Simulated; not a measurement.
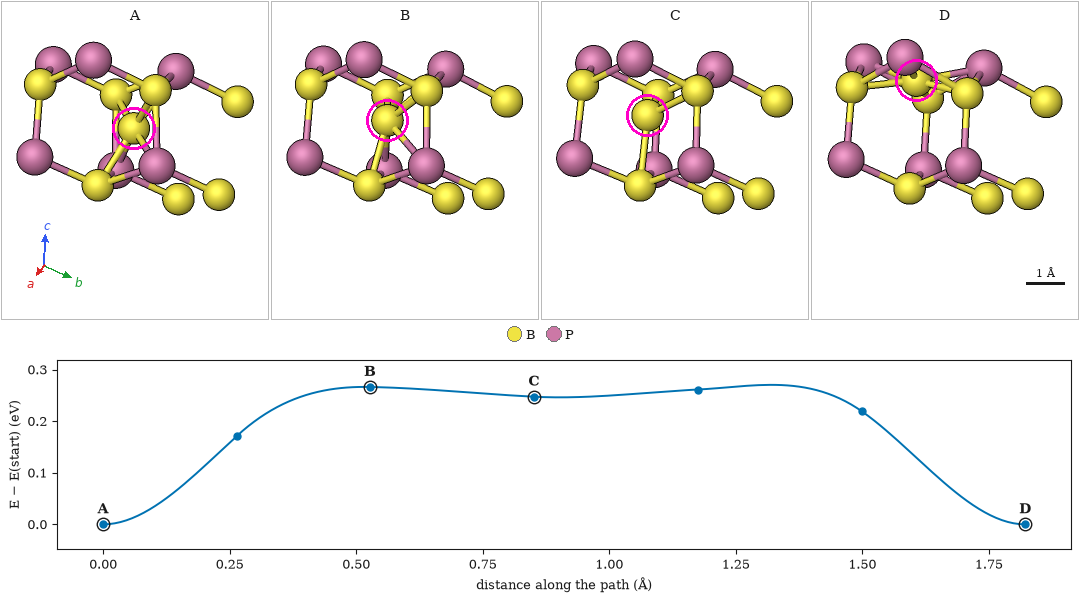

A search for the minimum-energy path of a defect cell of composition B₁₇P₁₆ (cell charge +1) (33 atoms in the cell) by the nudged elastic band. Images are numbered from 0 (start) to 6 (end). Frames A to D are images 0, 2, 3, 6. The picture is a ball-and-stick view of the atoms within 3.7 Å of the middle of the path, seen slightly off an axis. The moving atom is ringed, with any periodic copies. Bonds to atoms that aren't drawn are left out.

Computed with an electronic-structure code, DFT PBE, scalar-relativistic, plane waves, PAW. Set-up: plane-wave cutoff 420 eV; k-point mesh 2 × 2 × 2; Gaussian smearing 0.02 eV; 5 movable images; climbing image.

Question: Describe the mechanism and the energy profile.

Answer: The barrier is about 0.266 eV in both directions, with image 2 at the top; the ends have the same energy. The profile has 2 maxima (images 2, 4) with a dip at image 3 (+0.247 eV), so the process runs in steps. The path has more than one stage, and so few images may leave a stage unresolved. A B atom travels furthest, 1.50 Å from end to end, along [0 −1 1], on a path that bends up to 0.46 Å away from the straight line. At the highest image its nearest neighbour (B) is 1.83 Å away, against 1.85 Å at the start, and the surrounding atoms stand up to 0.06 Å off the mean of their end positions. Breaking: B–B (1.85 → 2.91 Å). Forming: B–B (2.91 → 1.85 Å). The band converged in 10 iterations. The largest component of the band force went from 3.7 to 0.027 eV/Å. The climbing image converged on the top of the path. Its curvatures weren't checked.

Limits of the set-up: the periodic images lie only 7.9 Å apart, so the values are limited by the cell's size; the cell is charged, on a uniform background, and energies carry no finite-size correction.

Cost: 6.5 min on 4 threads of Arm Neoverse V1, on a shared host, peak memory 1.7 GiB.
